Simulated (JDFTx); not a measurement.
## Geometry relaxation of Li$_{2}$Se (part 2 of 2)

Continued. System: Li$_{2}$Se (Fm-3m, 3 atoms in the cell). Method: Kohn-Sham DFT of a periodic cell, PBEsol, PseudoDojo-SR-PBEsol-0.4.1-standard, no spin polarisation (JDFTx 1.7.0 (patched build)); cutoff 1170.09 eV, 8×8×8 k-mesh, fermi-dirac of 0.05 eV. The structure derives from an entry of the Crystallography Open Database.

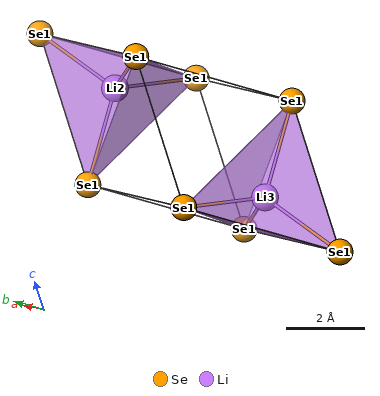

Fig. 1: The geometry at step 2 of the log (polyhedral view of the cell of the calculation, seen at an oblique angle; polyhedra are completed across the faces of the cell; atoms are numbered from 1 in the order of the input).

## The program's output, continued
```
-------- Electronic minimization -----------
Will mix electronic density at each iteration.
	FillingsUpdate:  mu: +0.184070309  nElectrons: 22.000000
	FillingsUpdate:  mu: +0.190499646  nElectrons: 22.000000
SCF: Cycle:  0   F: -125.846601536042598   dF: -7.085e-04   |Residual|: 3.608e-03   |deigs|: 3.373e-03
	FillingsUpdate:  mu: +0.190707126  nElectrons: 22.000000
SCF: Cycle:  1   F: -125.846623037806751   dF: -2.150e-05   |Residual|: 1.238e-03   |deigs|: 1.331e-03
	FillingsUpdate:  mu: +0.191011794  nElectrons: 22.000000
SCF: Cycle:  2   F: -125.846626327845797   dF: -3.290e-06   |Residual|: 2.184e-04   |deigs|: 6.980e-04
	FillingsUpdate:  mu: +0.191015263  nElectrons: 22.000000
SCF: Cycle:  3   F: -125.846626383062244   dF: -5.522e-08   |Residual|: 1.477e-04   |deigs|: 4.222e-05
	FillingsUpdate:  mu: +0.191020145  nElectrons: 22.000000
SCF: Cycle:  4   F: -125.846626386561582   dF: -3.499e-09   |Residual|: 6.263e-05   |deigs|: 2.353e-05
	FillingsUpdate:  mu: +0.191022150  nElectrons: 22.000000
SCF: Cycle:  5   F: -125.846626393293974   dF: -6.732e-09   |Residual|: 2.264e-05   |deigs|: 2.951e-05
	FillingsUpdate:  mu: +0.191024302  nElectrons: 22.000000
SCF: Cycle:  6   F: -125.846626393525099   dF: -2.311e-10   |Residual|: 9.362e-06   |deigs|: 8.635e-06
	FillingsUpdate:  mu: +0.191024334  nElectrons: 22.000000
SCF: Cycle:  7   F: -125.846626393591961   dF: -6.686e-11   |Residual|: 5.539e-06   |deigs|: 2.909e-06
SCF: Converged (|Delta E|<1.000000e-09 for 2 iters).

Setting wave functions to eigenvectors of Hamiltonian
# Lattice vectors:
R =
[            0      5.61902      5.61902  ]
[      5.61902            0      5.61902  ]
[      5.61902      5.61902            0  ]
unit cell volume = 354.823

# Strain tensor in Cartesian coordinates:
[  -0.00967281            0            0  ]
[            0  -0.00967281            0  ]
[            0            0  -0.00967281  ]

# Stress tensor in Cartesian coordinates [Eh/a0^3]:
[  1.22396e-06            0            0  ]
[            0  1.22396e-06            0  ]
[            0            0  1.22396e-06  ]

# Ionic positions in lattice coordinates:
ion Se   0.000000000000000  -0.000000000000000   0.000000000000000 1
ion Li   0.750000000000000   0.750000000000000   0.750000000000000 1
ion Li   0.250000000000000   0.250000000000000   0.250000000000000 1

# Forces in Cartesian coordinates:
force Se  -0.000000000000000  -0.000000000000000   0.000000000000000 1
force Li  -0.000000000000000   0.000000000000000  -0.000000000000000 1
force Li  -0.000000000000000   0.000000000000000  -0.000000000000000 1

# Energy components:
   Eewald =      -63.6160346371230858
       EH =       44.5274804297832105
     Eloc =     -116.4200897058079960
      Enl =      -61.4906269685876907
      Exc =      -27.3103173446400795
 Exc_core =        9.7100874482093982
       KE =       88.7528743845742696
-------------------------------------
     Etot =     -125.8466263935919613
       TS =        0.0000000000000011
-------------------------------------
        F =     -125.8466263935919613

LatticeMinimize: Iter:   2  F: -125.846626393591961  |grad|_K:  1.052e-04  alpha:  1.000e+00  linmin: -1.000e+00

#--- Lowdin population analysis ---
# oxidation-state Se -1.108
# oxidation-state Li +0.628 +0.628

-------- Electronic minimization -----------
Will mix electronic density at each iteration.
	FillingsUpdate:  mu: +0.191024334  nElectrons: 22.000000
	FillingsUpdate:  mu: +0.191306900  nElectrons: 22.000000
SCF: Cycle:  0   F: -125.846626601820191   dF: -1.302e-06   |Residual|: 1.508e-04   |deigs|: 6.689e-06
	FillingsUpdate:  mu: +0.191306332  nElectrons: 22.000000
SCF: Cycle:  1   F: -125.846626648161845   dF: -4.634e-08   |Residual|: 5.190e-05   |deigs|: 5.625e-05
	FillingsUpdate:  mu: +0.191306406  nElectrons: 22.000000
SCF: Cycle:  2   F: -125.846626654387180   dF: -6.225e-09   |Residual|: 9.018e-06   |deigs|: 2.900e-05
	FillingsUpdate:  mu: +0.191306620  nElectrons: 22.000000
SCF: Cycle:  3   F: -125.846626654523689   dF: -1.365e-10   |Residual|: 5.038e-06   |deigs|: 2.810e-06
	FillingsUpdate:  mu: +0.191306900  nElectrons: 22.000000
SCF: Cycle:  4   F: -125.846626654543428   dF: -1.974e-11   |Residual|: 1.569e-06   |deigs|: 1.607e-06
SCF: Converged (|Delta E|<1.000000e-09 for 2 iters).

Setting wave functions to eigenvectors of Hamiltonian
# Lattice vectors:
R =
[            0      5.61713      5.61713  ]
[      5.61713            0      5.61713  ]
[      5.61713      5.61713            0  ]
unit cell volume = 354.465

# Strain tensor in Cartesian coordinates:
[   -0.0100059            0            0  ]
[            0   -0.0100059            0  ]
[            0            0   -0.0100059  ]

# Stress tensor in Cartesian coordinates [Eh/a0^3]:
[  9.56881e-08            0            0  ]
[            0  9.56881e-08            0  ]
[            0            0  9.56881e-08  ]

# Ionic positions in lattice coordinates:
ion Se   0.000000000000000  -0.000000000000000   0.000000000000000 1
ion Li   0.750000000000000   0.750000000000000   0.750000000000000 1
ion Li   0.250000000000000   0.250000000000000   0.250000000000000 1

# Forces in Cartesian coordinates:
force Se   0.000000000000000   0.000000000000000  -0.000000000000000 1
force Li  -0.000000000000000   0.000000000000000  -0.000000000000000 1
force Li  -0.000000000000000   0.000000000000000  -0.000000000000000 1

# Energy components:
   Eewald =      -63.6374353220667501
       EH =       44.5125994316510187
     Eloc =     -116.3843032949210397
      Enl =      -61.4905185410018547
      Exc =      -27.3106849506111473
 Exc_core =        9.7100874498425114
       KE =       88.7536285725638265
-------------------------------------
     Etot =     -125.8466266545434280
       TS =        0.0000000000000011
-------------------------------------
        F =     -125.8466266545434280

LatticeMinimize: Iter:   3  F: -125.846626654543428  |grad|_K:  8.218e-06  alpha:  1.000e+00  linmin: -1.000e+00

#--- Lowdin population analysis ---
# oxidation-state Se -1.108
# oxidation-state Li +0.628 +0.628

-------- Electronic minimization -----------
Will mix electronic density at each iteration.
	FillingsUpdate:  mu: +0.191306900  nElectrons: 22.000000
	FillingsUpdate:  mu: +0.191329520  nElectrons: 22.000000
SCF: Cycle:  0   F: -125.846626656265641   dF: -7.777e-09   |Residual|: 5.466e-06   |deigs|: 9.881e-07
	FillingsUpdate:  mu: +0.191329665  nElectrons: 22.000000
SCF: Cycle:  1   F: -125.846626656973669   dF: -7.080e-10   |Residual|: 9.892e-06   |deigs|: 1.990e-06
	FillingsUpdate:  mu: +0.191329710  nElectrons: 22.000000
SCF: Cycle:  2   F: -125.846626656841309   dF: +1.324e-10   |Residual|: 1.367e-05   |deigs|: 2.227e-06
	FillingsUpdate:  mu: +0.191329480  nElectrons: 22.000000
SCF: Cycle:  3   F: -125.846626657186533   dF: -3.452e-10   |Residual|: 1.658e-06   |deigs|: 8.373e-06
	FillingsUpdate:  mu: +0.191329508  nElectrons: 22.000000
SCF: Cycle:  4   F: -125.846626657190583   dF: -4.050e-12   |Residual|: 8.116e-07   |deigs|: 1.305e-06
SCF: Converged (|Delta E|<1.000000e-09 for 2 iters).

Setting wave functions to eigenvectors of Hamiltonian
# Lattice vectors:
R =
[            0      5.61698      5.61698  ]
[      5.61698            0      5.61698  ]
[      5.61698      5.61698            0  ]
unit cell volume = 354.437

# Strain tensor in Cartesian coordinates:
[   -0.0100324            0            0  ]
[            0   -0.0100324            0  ]
[            0            0   -0.0100324  ]

# Stress tensor in Cartesian coordinates [Eh/a0^3]:
[  3.22093e-08            0            0  ]
[            0  3.22093e-08            0  ]
[            0            0  3.22093e-08  ]

# Ionic positions in lattice coordinates:
ion Se   0.000000000000000  -0.000000000000000   0.000000000000000 1
ion Li   0.750000000000000   0.750000000000000   0.750000000000000 1
ion Li   0.250000000000000   0.250000000000000   0.250000000000000 1

# Forces in Cartesian coordinates:
force Se  -0.000000000000000   0.000000000000000  -0.000000000000000 1
force Li   0.000000000000000   0.000000000000000  -0.000000000000000 1
force Li   0.000000000000000   0.000000000000000  -0.000000000000000 1

# Energy components:
   Eewald =      -63.6391444969605047
       EH =       44.5114236319810672
     Eloc =     -116.3814610317624130
      Enl =      -61.4905089893158348
      Exc =      -27.3107156226692425
 Exc_core =        9.7100874495625966
       KE =       88.7536924019737370
-------------------------------------
     Etot =     -125.8466266571905834
       TS =        0.0000000000000011
-------------------------------------
        F =     -125.8466266571905834

LatticeMinimize: Iter:   4  F: -125.846626657190583  |grad|_K:  2.766e-06  alpha:  1.000e+00  linmin: -1.000e+00
LatticeMinimize: Converged (|Delta F|<1.000000e-06 for 2 iters).

#--- Lowdin population analysis ---
# oxidation-state Se -1.108
# oxidation-state Li +0.628 +0.628

Dumping 'run.eigStats' ...
	eMin: -1.541405 at state 20 ( [ +0.000000 +0.500000 +0.500000 ] spin 0 )
	HOMO: +0.138548 at state 0 ( [ +0.000000 +0.000000 +0.000000 ] spin 0 )
	mu  : +0.191330
	LUMO: +0.242128 at state 20 ( [ +0.000000 +0.500000 +0.500000 ] spin 0 )
	eMax: +0.610819 at state 17 ( [ +0.000000 +0.375000 +0.375000 ] spin 0 )
	HOMO-LUMO gap: +0.103580
	Optical gap  : +0.123526 at state 0 ( [ +0.000000 +0.000000 +0.000000 ] spin 0 )
Done!
```

## Trajectory as extended XYZ (Å, eV, eV/Å), 5 frames, from step=0 to step=4
```
3
Lattice="0.0000 3.0025 3.0025 3.0025 0.0000 3.0025 3.0025 3.0025 0.0000" Properties=species:S:1:pos:R:3:forces:R:3 step=0 energy=-3424.45597
Se    0.0000    0.0000    0.0000    0.0000   0.0000   0.0000
Li    4.5037    4.5037    4.5037    0.0000   0.0000   0.0000
Li    1.5012    1.5012    1.5012    0.0000   0.0000   0.0000
3
Lattice="0.0000 2.9974 2.9974 2.9974 0.0000 2.9974 2.9974 2.9974 0.0000" Properties=species:S:1:pos:R:3:forces:R:3 step=1 energy=-3424.45758
Se    0.0000    0.0000    0.0000    0.0000   0.0000   0.0000
Li    4.4960    4.4960    4.4960    0.0000   0.0000   0.0000
Li    1.4987    1.4987    1.4987    0.0000   0.0000   0.0000
3
Lattice="0.0000 2.9735 2.9735 2.9735 0.0000 2.9735 2.9735 2.9735 0.0000" Properties=species:S:1:pos:R:3:forces:R:3 step=2 energy=-3424.46116
Se    0.0000    0.0000    0.0000    0.0000   0.0000   0.0000
Li    4.4602    4.4602    4.4602    0.0000   0.0000   0.0000
Li    1.4867    1.4867    1.4867    0.0000   0.0000   0.0000
3
Lattice="0.0000 2.9725 2.9725 2.9725 0.0000 2.9725 2.9725 2.9725 0.0000" Properties=species:S:1:pos:R:3:forces:R:3 step=3 energy=-3424.46117
Se    0.0000    0.0000    0.0000    0.0000   0.0000   0.0000
Li    4.4587    4.4587    4.4587    0.0000   0.0000   0.0000
Li    1.4862    1.4862    1.4862    0.0000   0.0000   0.0000
3
Lattice="0.0000 2.9724 2.9724 2.9724 0.0000 2.9724 2.9724 2.9724 0.0000" Properties=species:S:1:pos:R:3:forces:R:3 step=4 energy=-3424.46117
Se    0.0000    0.0000    0.0000    0.0000   0.0000   0.0000
Li    4.4586    4.4586    4.4586    0.0000   0.0000   0.0000
Li    1.4862    1.4862    1.4862    0.0000   0.0000   0.0000
```

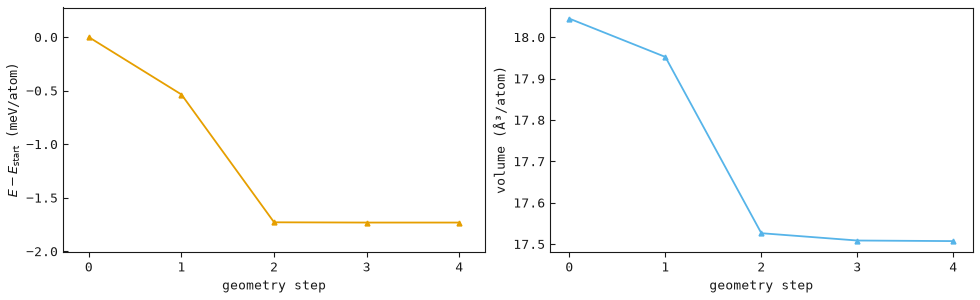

Fig. 2: Progress of the relaxation, step by step (steps are counted from 0).

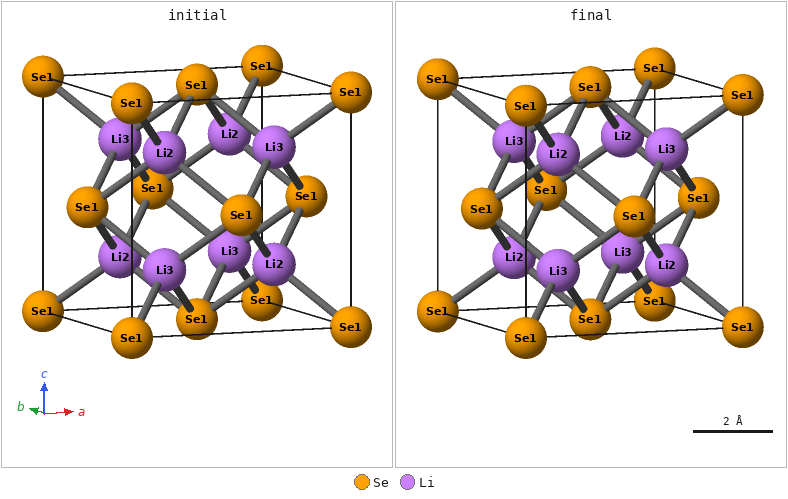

Fig. 3: Before (left) and after (right) the relaxation, at one scale (ball-and-stick view of the cell 4 times as large as that of the calculation, set on its symmetry axes, seen slightly off an axis). The energy falls by 1.7 meV per atom in 4 geometry steps. All forces vanish by symmetry, so only the cell relaxes. The atoms keep their places relative to the cell (all moves are under 0.005 Å). Cell: a = b = c 6.005 → 5.945 Å (−1.0 %). Volume −3.0 %. Among the contacts that change: Se1–Li2 2.600 → 2.574 Å. The space group stays Fm-3m (No. 225). (Atoms are counted from 1 in the order of the input.)

This output came from the following input.

## Input
```
lattice \
    0.0000000000     3.0025000000     3.0025000000 \
    3.0025000000     0.0000000000     3.0025000000 \
    3.0025000000     3.0025000000     0.0000000000
latt-scale 1.889726124626 1.889726124626 1.889726124626
coords-type Lattice
ion Se     0.0000000000     0.0000000000     0.0000000000 1
ion Li     0.7500000000     0.7500000000     0.7500000000 1
ion Li     0.2500000000     0.2500000000     0.2500000000 1

ion-species pseudo/Se.upf
ion-species pseudo/Li.upf
elec-cutoff 43 344
elec-ex-corr gga-PBEsol
kpoint-folding 8 8 8
elec-smearing Fermi 0.0018374661
elec-n-bands 17
electronic-SCF nIterations 100 energyDiffThreshold 1e-09
electronic-minimize nIterations 30 energyDiffThreshold 1e-7
forces-output-coords Cartesian
lattice-minimize nIterations 40 energyDiffThreshold 1e-6

dump-name run.$VAR
dump End Ecomponents EigStats BandEigs Kpoints Forces Stress
```

Run as:
```bash
jdftx -c 2 -i Li2Se.in -o Li2Se.out
```

## Summary

| quantity | value |
| --- | --- |
| outcome | converged |
| space group (tolerance 0.01 Å) | Fm-3m (225) |
| electrons treated | 22 |
| free energy | −3424.4612 eV |
| gap on the k-point mesh | 2.82 eV |
| pressure | 0.00 GPa |
| final volume | 52.52 Å³ |
| largest force (length of the vector) at the end | under 0.001 eV/Å |
| final cell | a = 4.204 Å, b = 4.204 Å, c = 4.204 Å, α = 60.00°, β = 60.00°, γ = 60.00° |
| hardware | 2 threads of Arm Neoverse V2, 24 GiB of memory available, shared host |
